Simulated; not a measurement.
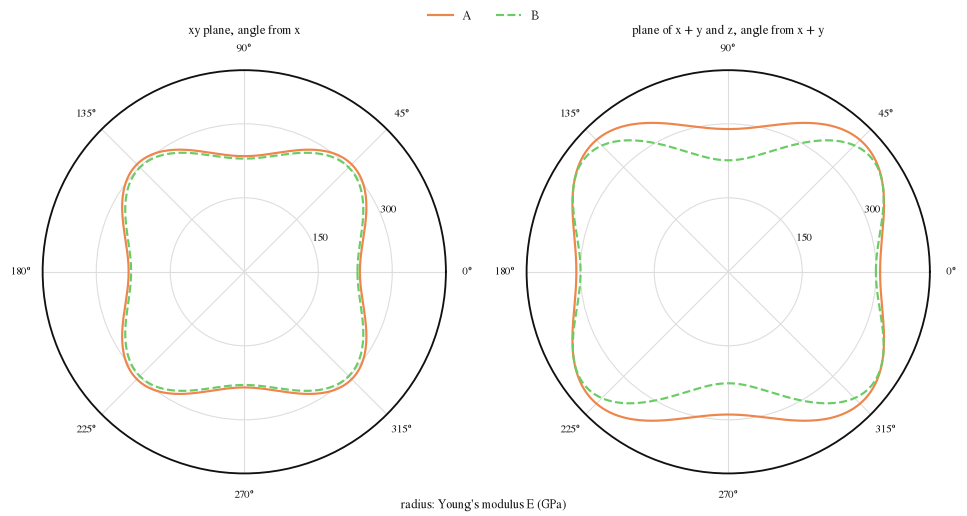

The figure compares two calculations of the directional Young's modulus. The first is for Al₂Ru, space group I4/mmm (No. 139).

Cell as given: a = 4.713 Å, b = 4.713 Å, c = 4.713 Å, α = 141.57°, β = 141.57°, γ = 55.48°; 3 atoms.

Calculation: elastic stress-strain coefficients at zero temperature from small strains of the given cell, Voigt order xx yy zz yz xz xy, Cartesian axes of the cell vectors; plane waves with PAW datasets, Γ-centred k mesh. Level: LDA, no spin polarisation.

```csv
setting,value
wave cutoff,420 eV
k mesh,18×18×18
occupations,Fermi–Dirac
smearing width,0.15 eV
ions,relaxed
strain amplitude,0.005
```

In the second, the ions are clamped in the strained cells instead of relaxed.

> Which of A and B is the second calculation, and what did the change do?

A. The bulk modulus rises from 186.0 to 191.1 GPa (+2.7 %), the shear modulus rises from 125.7 to 131.3 GPa (+4.5 %), the least Young's modulus over all directions rises from 226.0 to 234.4 GPa (+3.7 %) and the largest rises from 370.9 to 378.4 GPa (+2.0 %).

For both, limits of the calculation: metal sensitive to the k mesh.

Of two timed runs behind this (LDA elastic-constant; inputs of 3 atoms), the shorter took 4 min of wall time and the longer 5.1 min, on one thread of AMD EPYC 9R45 (Zen 5) or Arm Neoverse V2. Launch command: `dft run input.yaml --threads 1 --pin off --max-ram 3072MiB --backend cpu --events-out ev --progress --plain --runs-dir out`. The hosts were shared, and the program was a development build.
